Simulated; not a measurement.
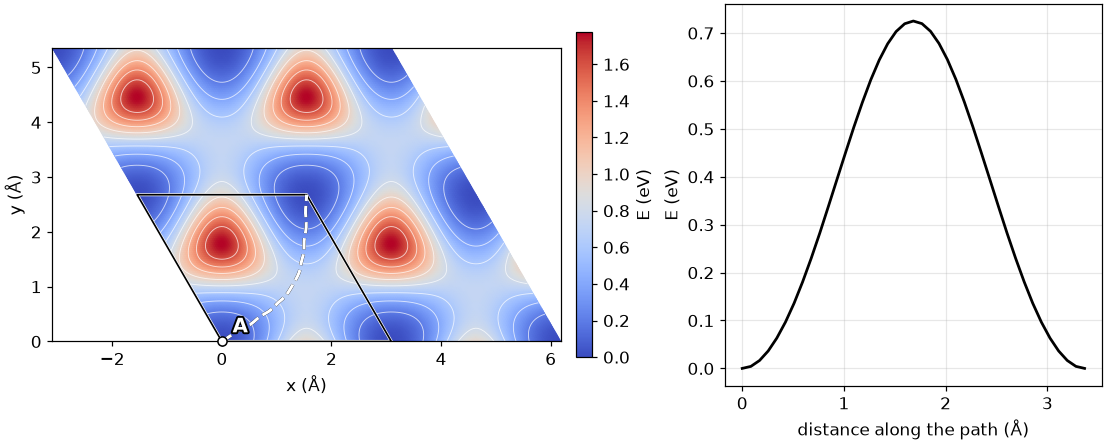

Cl on a SiC(001) slab cut from the P6_3mc phase, its upper half relaxed before the scan (8 atoms of substrate and one adsorbate in a 1 × 1 cell). 
- Cl is moved over the surface cell; relaxed at each place: the height of the adsorbate's atoms; substrate rigid; the origin of the map has the adsorbate above Si8.
- Places are given modulo a cell vector. The map is drawn in real space over the plane of the surface.
- The grid has 6 × 6 points; 10 points were computed and 26 follow by symmetry.
- Energies: eV, counted from the lowest grid point.
- With one adsorbate in each 1 × 1 cell, its nearest image is 3.1 Å away, so neighbouring adsorbates interact.
- Method: DFT PBE, scalar-relativistic, plane waves, PAW. Settings: cutoff 420 eV, k-mesh 9×9×1, gaussian smearing 0.05 eV, spin-polarised.

The picture shows a smooth colour map with a few white contour lines, a line along the lowest path, the outline of one cell of the 2 × 2 shown, the energy along the path at the right, the start A. Between grid points the surface is interpolated.

### Describe the path and its barrier.

The easiest path leads from the well at the top site over a surface Si atom, (0/6, 0/6) of the cell vectors to its copy one period on. Its highest point lies about 0.73 eV above the bottom of the first well on the interpolated surface, at about (0.61, 0.39) of the cell vectors. This is the barrier on the constrained surface; relaxing the other coordinates would change it.

PAW datasets: the set soft_1.

Time and hardware: the run behind this (9 atoms in its input) took 19 min on one thread of Intel Xeon 6975P-C (Granite Rapids). The command was `dft run input.yaml --threads 1 --pin off --max-ram 3072MiB --backend cpu --events-out ev --progress --plain --runs-dir out`. The host was shared, and the program was a development build.
